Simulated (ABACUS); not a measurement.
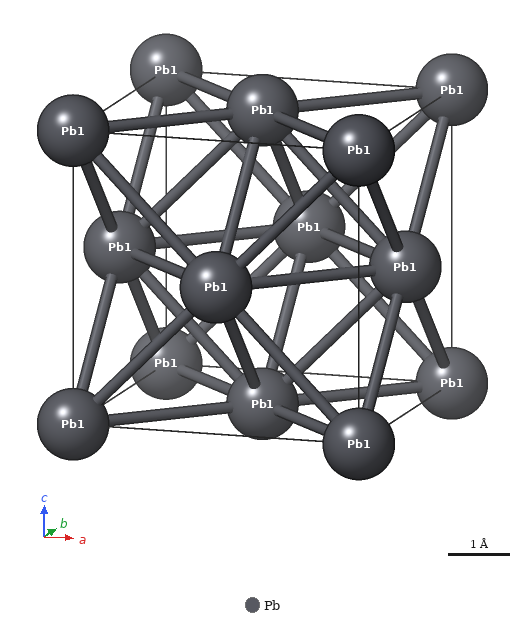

The structure as given in the input (ball-and-stick view of the cell 4 times as large as that of the calculation, set on its symmetry axes, seen slightly off an axis; atoms are numbered from 1 in the order of the input).

**Electronic-structure run, with input and output: Pb**

The run: band-structure run of Pb (Fm-3m, 1 atom in the cell). Method and program: Kohn-Sham DFT of a periodic cell, SCAN, SG15 ONCV 1.2 PBE, no spin polarisation (ABACUS 3.10.1).

The structure derives from an entry of the Crystallography Open Database. It belongs to a series of runs on one base structure; here: bands on the converged density.

The input:
```
INPUT_PARAMETERS
suffix              Pb
calculation         nscf
basis_type          pw
pseudo_dir          ./
symmetry            -1
dft_functional      scan
ecutwfc             73.0
pseudo_rcut         7
nspin               1
nbands              17
ks_solver           dav
smearing_method     fd
smearing_sigma      0.00367493
scf_thr             1e-08
scf_nmax            100
mixing_type         broyden
mixing_beta         0.7
mixing_tau          1
init_chg            file
pw_diag_thr         1e-07
out_band            1
kpar                4
```

File STRU:
```
ATOMIC_SPECIES
Pb 207.2000 Pb_ONCV_PBE-1.2.upf

LATTICE_CONSTANT
1.8897261246

LATTICE_VECTORS
0.0000000000 2.4750200000 2.4750200000
2.4750200000 0.0000000000 2.4750200000
2.4750200000 2.4750200000 0.0000000000

ATOMIC_POSITIONS
Direct

Pb
0.0
1
0.0000000000 0.0000000000 0.0000000000 1 1 1
```

File KPT:
```
K_POINTS
12
Line
0.00000000 0.00000000 0.00000000 10 // G
0.50000000 0.00000000 0.50000000 10 // X
0.50000000 0.25000000 0.75000000 10 // W
0.37500000 0.37500000 0.75000000 10 // K
0.00000000 0.00000000 0.00000000 10 // G
0.50000000 0.50000000 0.50000000 10 // L
0.62500000 0.25000000 0.62500000 10 // U
0.50000000 0.25000000 0.75000000 10 // W
0.50000000 0.50000000 0.50000000 10 // L
0.37500000 0.37500000 0.75000000 1 // K
0.62500000 0.25000000 0.62500000 10 // U
0.50000000 0.00000000 0.50000000 1 // X
```

Run on 4 threads of Intel Xeon @ 2.50GHz (Skylake/Cascade Lake), 12 GiB of memory available, shared host.

Run as:
```bash
OMP_NUM_THREADS=1 mpirun -np 4 abacus > log
```

Log:
```
ABACUS v3.10.1

               Atomic-orbital Based Ab-initio Computation at UStc

 ------------------------------------------------------------------------------------

 READING GENERAL INFORMATION
                           global_out_dir = OUT.Pb/
                           global_in_card = INPUT
                               pseudo_dir = ./
                              orbital_dir =
                                    DSIZE = 4
                                    GSIZE = 1

 READING UNITCELL INFORMATION
                                    ntype = 1
                  lattice constant (Bohr) = 1.88973
              lattice constant (Angstrom) = 1

 READING ATOM TYPE 1
                               atom label = Pb
                      L=0, number of zeta = 1
                      L=1, number of zeta = 1
                      L=2, number of zeta = 1
             number of atom for this type = 1

                        TOTAL ATOM NUMBER = 1
DIRECT COORDINATES
    atom                   x                   y                   z     mag                  vx                  vy                  vz
taud_Pb1            0.0000000000        0.0000000000        0.0000000000  0.0000        0.0000000000        0.0000000000        0.0000000000

                          Volume (Bohr^3) = 204.627
                             Volume (A^3) = 30.3225

 Lattice vectors: (Cartesian coordinate: in unit of a_0)
                   +0            +2.47502            +2.47502
             +2.47502                  +0            +2.47502
             +2.47502            +2.47502                  +0
 Reciprocal vectors: (Cartesian coordinate: in unit of 2 pi/a_0)
            -0.202019           +0.202019           +0.202019
            +0.202019           -0.202019           +0.202019
            +0.202019           +0.202019           -0.202019
 The esolver type has been set to : ksdft_pw

                PAO radial cut off (Bohr) = 7

 Read in pseudopotential file is Pb_ONCV_PBE-1.2.upf
                     pseudopotential type = NC
          exchange-correlation functional = PBE
                 nonlocal core correction = 0
                        valence electrons = 14
                                     lmax = 3
                           number of zeta = 0
                     number of projectors = 8
                           L of projector = 0
                           L of projector = 0
                           L of projector = 1
                           L of projector = 1
                           L of projector = 2
                           L of projector = 2
                           L of projector = 3
                           L of projector = 3
 XC functional updated to : scan
          exchange-correlation functional = SCAN
     initial pseudo atomic orbital number = 0

 SETUP THE ELECTRONS NUMBER
            electron number of element Pb = 14
      total electron number of element Pb = 14
            AUTOSET number of electrons:  = 14
                           occupied bands = 7
                                   NBANDS = 17
                                   NLOCAL = 9

%%%%%%%%%%%%%%%%%%%%%%%%%%%%%%%%%%%%%%%%%%%%%%%%%%%%%%%%%%%%%%%%%%%%%%%%%%%%%%%%%%%%%%%%%%%%%%%%%%%%%%%%%%
 Warning: the number of valence electrons in pseudopotential > 4 for Pb: [Xe] 4f14 5d10 6s2 6p2
 Pseudopotentials with additional electrons can yield (more) accurate outcomes, but may be less efficient.
 If you're confident that your chosen pseudopotential is appropriate, you can safely ignore this warning.
%%%%%%%%%%%%%%%%%%%%%%%%%%%%%%%%%%%%%%%%%%%%%%%%%%%%%%%%%%%%%%%%%%%%%%%%%%%%%%%%%%%%%%%%%%%%%%%%%%%%%%%%%%

 SETUP THE PLANE WAVE BASIS
 energy cutoff for charge/potential (unit:Ry) = 292
            fft grid for charge/potential = [ 36, 36, 36 ]
                        fft grid division = [ 1, 1, 1 ]
        big fft grid for charge/potential = [ 36, 36, 36 ]
                                     nbxx = 46656
                                     nrxx = 46656

 SETUP PLANE WAVES FOR CHARGE/POTENTIAL
                    number of plane waves = 17153
                         number of sticks = 871

 PARALLEL PW FOR CHARGE/POTENTIAL
     PROC   COLUMNS(POT)             PW
        1            871          17153
 --------------- sum -------------------
        1            871          17153
                            number of |g| = 217
                                  max |g| = 26.2826
                                  min |g| = 0

----------- Double Check Mixing Parameters Begin ------------
mixing_type: broyden
mixing_beta: 0.7
mixing_gg0: 1
mixing_gg0_min: 0.1
mixing_ndim: 8
----------- Double Check Mixing Parameters End ------------

 SETUP K-POINTS
                                    nspin = 1
                                   nkstot = 102
K-POINTS DIRECT COORDINATES
 KPOINTS    DIRECT_X    DIRECT_Y    DIRECT_Z  WEIGHT
       1  0.00000000  0.00000000  0.00000000  1.0000
       2  0.05000000  0.00000000  0.05000000  1.0000
       3  0.10000000  0.00000000  0.10000000  1.0000
       4  0.15000000  0.00000000  0.15000000  1.0000
       5  0.20000000  0.00000000  0.20000000  1.0000
       6  0.25000000  0.00000000  0.25000000  1.0000
       7  0.30000000  0.00000000  0.30000000  1.0000
       8  0.35000000  0.00000000  0.35000000  1.0000
       9  0.40000000  0.00000000  0.40000000  1.0000
      10  0.45000000  0.00000000  0.45000000  1.0000
      11  0.50000000  0.00000000  0.50000000  1.0000
      12  0.50000000  0.02500000  0.52500000  1.0000
      13  0.50000000  0.05000000  0.55000000  1.0000
      14  0.50000000  0.07500000  0.57500000  1.0000
      15  0.50000000  0.10000000  0.60000000  1.0000
      16  0.50000000  0.12500000  0.62500000  1.0000
      17  0.50000000  0.15000000  0.65000000  1.0000
      18  0.50000000  0.17500000  0.67500000  1.0000
      19  0.50000000  0.20000000  0.70000000  1.0000
      20  0.50000000  0.22500000  0.72500000  1.0000
      21  0.50000000  0.25000000  0.75000000  1.0000
      22  0.48750000  0.26250000  0.75000000  1.0000
      23  0.47500000  0.27500000  0.75000000  1.0000
      24  0.46250000  0.28750000  0.75000000  1.0000
      25  0.45000000  0.30000000  0.75000000  1.0000
      26  0.43750000  0.31250000  0.75000000  1.0000
      27  0.42500000  0.32500000  0.75000000  1.0000
      28  0.41250000  0.33750000  0.75000000  1.0000
      29  0.40000000  0.35000000  0.75000000  1.0000
      30  0.38750000  0.36250000  0.75000000  1.0000
[... 72 further k points ...]

           k-point number in this process = 26
       minimum distributed K point number = 25

[... K-POINTS CARTESIAN COORDINATES: 26 rows ...]

[... K-POINTS DIRECT COORDINATES: 26 rows ...]

 SETUP PLANE WAVES FOR WAVE FUNCTIONS
     energy cutoff for wavefunc (unit:Ry) = 73
              fft grid for wave functions = [ 36, 36, 36 ]
                    number of plane waves = 2733
                         number of sticks = 253

 PARALLEL PW FOR WAVE FUNCTIONS
     PROC   COLUMNS(POT)             PW
        1            253           2733
 --------------- sum -------------------
        1            253           2733

 SETUP NONLOCAL PSEUDOPOTENTIALS IN PLANE WAVE BASIS
 Pb non-local projectors:
 projector 1 L=0
 projector 2 L=0
 projector 3 L=1
 projector 4 L=1
 projector 5 L=2
 projector 6 L=2
 projector 7 L=3
 projector 8 L=3
      TOTAL NUMBER OF NONLOCAL PROJECTORS = 32

 Init Non-Local PseudoPotential table :
 Init Non-Local-Pseudopotential done.

                                     npwx = 2180

 -------------------------------------------
 NONSELF-CONSISTENT
 -------------------------------------------
                                 init_chg = file
 try to read charge from file
 Read in the charge density: OUT.Pb//Pb-CHARGE-DENSITY.restart
 try to read kinetic energy density from file
 Read in the kinetic energy density: OUT.Pb//Pb-TAU-DENSITY.restart

 PW ALGORITHM --------------- ION=   1  ELEC=   1--------------------------------
 k(1/102) Iter steps (avg)=11 threshold=1e-07
 k(2/102) Iter steps (avg)=11 threshold=1e-07
 k(3/102) Iter steps (avg)=11 threshold=1e-07
 k(4/102) Iter steps (avg)=13 threshold=1e-07
 k(5/102) Iter steps (avg)=16 threshold=1e-07
 k(6/102) Iter steps (avg)=20 threshold=1e-07
 k(7/102) Iter steps (avg)=21 threshold=1e-07
 k(8/102) Iter steps (avg)=21 threshold=1e-07
 k(9/102) Iter steps (avg)=24 threshold=1e-07
 k(10/102) Iter steps (avg)=21 threshold=1e-07
 k(11/102) Iter steps (avg)=24 threshold=1e-07
 k(12/102) Iter steps (avg)=22 threshold=1e-07
 k(13/102) Iter steps (avg)=22 threshold=1e-07
 k(14/102) Iter steps (avg)=23 threshold=1e-07
 k(15/102) Iter steps (avg)=22 threshold=1e-07
 k(16/102) Iter steps (avg)=22 threshold=1e-07
 k(17/102) Iter steps (avg)=23 threshold=1e-07
 k(18/102) Iter steps (avg)=23 threshold=1e-07
 k(19/102) Iter steps (avg)=22 threshold=1e-07
 k(20/102) Iter steps (avg)=22 threshold=1e-07
 k(21/102) Iter steps (avg)=23 threshold=1e-07
 k(22/102) Iter steps (avg)=23 threshold=1e-07
 k(23/102) Iter steps (avg)=22 threshold=1e-07
 k(24/102) Iter steps (avg)=22 threshold=1e-07
 k(25/102) Iter steps (avg)=21 threshold=1e-07
 k(26/102) Iter steps (avg)=23 threshold=1e-07
[... levels at 26 k points of this process ...]

 Density error is 0.00000000000
                          Error Threshold = 1.00000000000e-07
----------------------------------------------------------
     Energy           Rydberg                 eV
----------------------------------------------------------
 E_KohnSham     -112.3357628650      -1528.4064641404
 E_KS(sigma->0) -112.3352643965      -1528.3996821293
 E_Harris       -112.3357628650      -1528.4064641404
 E_band         -1.3514588659        -18.3875411885
 E_one_elec     -22.4195989466       -305.0342925492
 E_Hartree      19.5982841002        266.6483347854
 E_xc           -13.4463310464       -182.9467194247
 E_Ewald        -96.0671200353       -1307.0602229297
 E_entropy(-TS) -0.0009969369        -0.0135640223
 E_descf        0.0000000000         0.0000000000
 E_exx          0.0000000000         0.0000000000
 E_Fermi        0.8017088658         10.9078087119
----------------------------------------------------------

 charge density convergence is achieved
 final etot is -1528.4064641 eV
 EFERMI = 10.907808712 eV

 STATE ENERGY(eV) AND OCCUPATIONS    NSPIN == 1
 1/26 kpoint (Cartesian) = 0.0000 0.0000 0.0000 (2109 pws)
       1       -4.59825      0.0196078
       2       -4.59825      0.0196078
       3       -4.59825      0.0196078
       4       -4.42208      0.0196078
       5       -4.42208      0.0196078
       6      -0.325004      0.0196078
       7        19.3594    7.64103e-76
       8        19.3594    7.64103e-76
       9        19.3594    7.64103e-76
      10        22.6483        0.00000
      11        24.5203        0.00000
      12        25.5240        0.00000
      13        25.5240        0.00000
      14        25.5240        0.00000
      15        27.6230        0.00000
      16        27.6230        0.00000
      17        27.6230        0.00000

 2/26 kpoint (Cartesian) = 0.0000 0.020202 0.0000 (2121 pws)
       1       -4.60324      0.0196078
       2       -4.58980      0.0196078
       3       -4.58980      0.0196078
       4       -4.42714      0.0196078
       5       -4.41850      0.0196078
       6      -0.258575      0.0196078
       7        18.9631    2.11178e-72
       8        19.0928    1.58072e-73
       9        19.0928    1.58072e-73
      10        22.4154        0.00000
      11        24.9579        0.00000
      12        25.8657        0.00000
      13        25.8657        0.00000
      14        25.8743        0.00000
      15        26.7723        0.00000
      16        27.7061        0.00000
      17        27.7061        0.00000

 3/26 kpoint (Cartesian) = 0.0000 0.040404 0.0000 (2141 pws)
       1       -4.61770      0.0196078
       2       -4.56511      0.0196078
       3       -4.56511      0.0196078
       4       -4.44236      0.0196078
       5       -4.40807      0.0196078
       6     -0.0590907      0.0196078
       7        18.0325    2.55728e-64
       8        18.4341    8.31605e-68
       9        18.4341    8.31604e-68
      10        21.9181        0.00000
      11        24.8135        0.00000
      12        26.4732        0.00000
      13        26.7219        0.00000
      14        26.7480        0.00000
      15        26.7480        0.00000
      16        27.9542        0.00000
      17        27.9542        0.00000

 4/26 kpoint (Cartesian) = 0.0000 0.060606 0.0000 (2145 pws)
       1       -4.64018      0.0196078
       2       -4.52614      0.0196078
       3       -4.52614      0.0196078
       4       -4.46760      0.0196078
       5       -4.39181      0.0196078
       6       0.273513      0.0196078
       7        16.8706    3.16507e-54
       8        17.6110    1.17231e-60
       9        17.6110    1.17231e-60
      10        21.3807        0.00000
      11        23.2589        0.00000
      12        27.8372        0.00000
      13        27.9384        0.00000
      14        27.9384        0.00000
      15        27.9608        0.00000
      16        28.3630        0.00000
      17        28.3630        0.00000

 5/26 kpoint (Cartesian) = 0.0000 0.080807 0.0000 (2149 pws)
       1       -4.66842      0.0196078
       2       -4.50172      0.0196078
       3       -4.47613      0.0196078
       4       -4.47613      0.0196078
       5       -4.37124      0.0196078
       6       0.737888      0.0196078
       7        15.5877    4.39760e-43
       8        16.7684    2.44151e-53
       9        16.7684    2.44151e-53
      10        20.8873    4.09088e-89
      11        21.8242        0.00000
      12        28.9250        0.00000
      13        28.9250        0.00000
      14        29.1262        0.00000
      15        29.2833        0.00000
      16        29.2833        0.00000
      17        29.6989        0.00000

 6/26 kpoint (Cartesian) = 0.0000 0.10101 0.0000 (2141 pws)
       1       -4.69960      0.0196078
       2       -4.54212      0.0196078
       3       -4.41948      0.0196078
       4       -4.41948      0.0196078
       5       -4.34837      0.0196078
       6        1.32965      0.0196078
       7        14.2201    3.32505e-31
       8        15.9830    1.62187e-46
       9        15.9830    1.62187e-46
      10        20.4645    1.92511e-85
      11        20.6486    4.83661e-87
      12        29.6275        0.00000
      13        29.6275        0.00000
      14        30.5471        0.00000
      15        30.6919        0.00000
      16        30.6919        0.00000
      17        31.3129        0.00000

[... levels at 20 further k points ...]

 --------------------------------------------
 !FINAL_ETOT_IS -1528.406464140440 eV
 --------------------------------------------

 Output bands in file: OUT.Pb/BANDS_1.dat
```

Standard output:
```
ABACUS v3.10.1

               Atomic-orbital Based Ab-initio Computation at UStc

,Local thread limit: 96

 dft_functional readin is: scan
 dft_functional in pseudopot file is: PBE
 Please make sure this is what you need

%%%%%%%%%%%%%%%%%%%%%%%%%%%%%%%%%%%%%%%%%%%%%%%%%%%%%%%%%%%%%%%%%%%%%%%%%%%%%%%%%%%%%%%%%%%%%%%%%%%%%%%%%
 Warning: the number of valence electrons in pseudopotential > 4 for Pb: [Xe] 4f14 5d10 6s2 6p2
 Pseudopotentials with additional electrons can yield (more) accurate outcomes, but may be less efficient.
 If you're confident that your chosen pseudopotential is appropriate, you can safely ignore this warning.
%%%%%%%%%%%%%%%%%%%%%%%%%%%%%%%%%%%%%%%%%%%%%%%%%%%%%%%%%%%%%%%%%%%%%%%%%%%%%%%%%%%%%%%%%%%%%%%%%%%%%%%%%

 UNIFORM GRID DIM        : 36 * 36 * 36
 UNIFORM GRID DIM(BIG)   : 36 * 36 * 36
 ---------------------------------------------------------
 ---------------------------------------------------------
 SPIN    KPOINTS         PROCESSORS  THREADS
 1       102             4           4
 ---------------------------------------------------------
 Use plane wave basis
 ---------------------------------------------------------
 ELEMENT NATOM       XC
 Pb      1
 ---------------------------------------------------------
 Initial plane wave basis and FFT box
 ---------------------------------------------------------
 -------------------------------------------
 NONSELF-CONSISTENT :
 -------------------------------------------
 START CHARGE      : file
 ITER       ETOT/eV          EDIFF/eV         DRHO         DKIN     TIME/s
 DA1     -1.52840646e+03   0.00000000e+00   0.0000e+00   0.0000e+00  39.71
```

Key numbers:

| quantity | value |
| --- | --- |
| outcome | converged |
| space group (tolerance 0.01 Å) | Fm-3m (225) |
| electrons treated | 14 |
| Fermi energy of the self-consistent step | 12.111 eV |
| wall time | 40 s (CPU time 2.7 min) |
| peak memory | 0.36 GiB |

Notes:

Spin–orbit coupling is left out, which matters for Pb.
